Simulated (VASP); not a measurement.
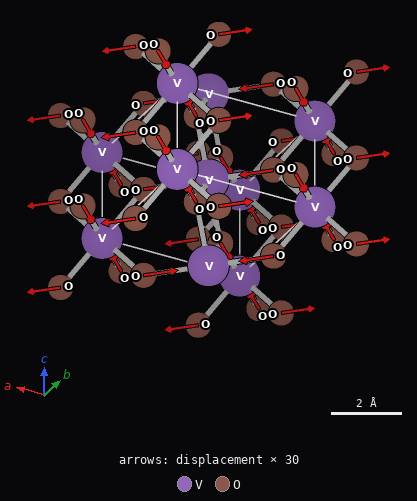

A relaxation of crystalline VO2 (set up in P4_2/mnm). The starting structure is drawn; red arrows show the displacements (the part carried along by the change of the cell is left out), 30 times their true length.

Style: ball-and-stick. Shown: the cell of the calculation, from a free direction.

The run lets cell and atoms move.

Method: VASP 6.6.1, Kohn-Sham DFT of a periodic cell, PBE, DFT+U, VASP PAW PBE potentials, recommended.

Input
```
SYSTEM = VO2
ALGO = Normal
AMIX = 0.2
AMIX_MAG = 0.8
BMIX = 1E-4
BMIX_MAG = 1E-4
EDIFF = 1E-6
EDIFFG = -0.01
ENCUT = 600
GGA = PE
IBRION = 2
ISIF = 3
ISMEAR = 0
ISPIN = 2
KPAR = 2
LASPH = .TRUE.
LCHARG = .FALSE.
LDAU = .TRUE.
LDAUJ = 0 0
LDAUL = 2 -1
LDAUPRINT = 1
LDAUTYPE = 2
LDAUU = 3.25 0
LMAXMIX = 4
LORBIT = 11
LREAL = .FALSE.
LWAVE = .FALSE.
MAGMOM = 1 -1 0 0 0 0
NELM = 150
NSW = 90
PREC = Accurate
SIGMA = 0.03
```

Command:
```bash
cat potpaw_PBE.64/V_sv/POTCAR potpaw_PBE.64/O/POTCAR > POTCAR
mpirun -np 2 vasp_std > vasp.out
```

Q: What did the optimiser do to the structure, and how much energy did it gain?

A: Over 10 geometry steps the energy falls by 55.0 meV per atom. The largest force component goes from 0.7 to 0.0021 eV/Å. Pressure: 15.58 GPa at the start and 0.00 GPa at the end. The largest moves relative to the cell, 0.036 Å, are those of O atoms. V stays in place. The drawn cell changes as follows: a = b 4.530 → 4.503 Å (−0.6 %), c 2.869 → 3.041 Å (+6.0 %); the volume changes by +4.8 %. Some distances before and after: V–V 2.869 → 3.041 Å, O–V 1.902 → 1.986 Å, O–V 1.954 → 1.907 Å. Bond angles that change, for instance: V–O–V 97.9° → 99.9°, O–V–O 97.9° → 99.9°, O–V–O 82.1° → 80.1°. The space group stays P4_2/mnm (No. 136). It ran on 2 threads of Intel(R) Xeon(R) Platinum 8375C CPU @ 2.90GHz (Ice Lake), with other jobs on the host.

Run time: the PBE+U cell relaxation behind this (6 atoms in its input) took 26 min of wall time on 2 MPI ranks of Intel Xeon Platinum 8375C (Ice Lake). The machine was shared, so the time is rough.
